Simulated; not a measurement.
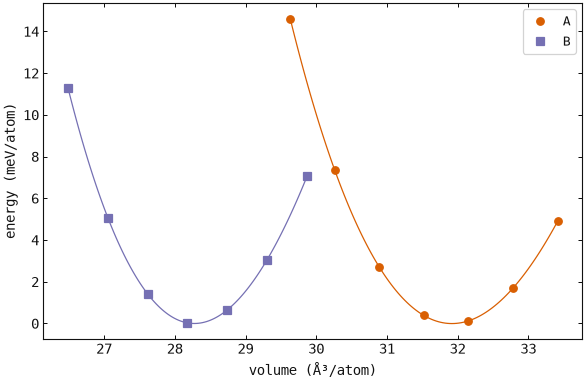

The figure compares two calculations of the energy against volume, each curve from its own zero. The first is for TlBr, space group Pm-3m (No. 221).

The cell holds 2 atoms.

Method: plane-wave DFT, no spin polarisation; energies at scaled volumes of the given cell, shape and fractions fixed, counted from the fit's minimum, third-order Birch-Murnaghan fit. Level: r2SCAN.

- k mesh: 7×7×7
- occupations: Fermi–Dirac
- smearing width: 0.05 eV
- potentials: built-in PAW
- wave cutoff: 500 eV
- density cutoff: 2000 eV

In the second, Br is replaced by Cl on all its sites, which gives TlCl in the same structure.

### Which of A and B is the second calculation, and what did the change do?

B. The equilibrium volume falls from 31.92 to 28.28 Å³/atom (−11 %) and the bulk modulus rises from 24.6 to 28.1 GPa (+14 %).

For both, limits of the calculation: spin-orbit coupling left out, heavy elements.

V0 and the bulk modulus come from third-order Birch–Murnaghan fits.

Timing: of two timed runs behind this (r2SCAN equation of state; inputs of 2 atoms), the shorter took 8.1 s of wall time and the longer 9.6 s, on 2 threads of Arm Neoverse V2 or Intel Xeon Platinum 8488C (Sapphire Rapids). The hosts were shared, so the times are rough. The program was a development build.
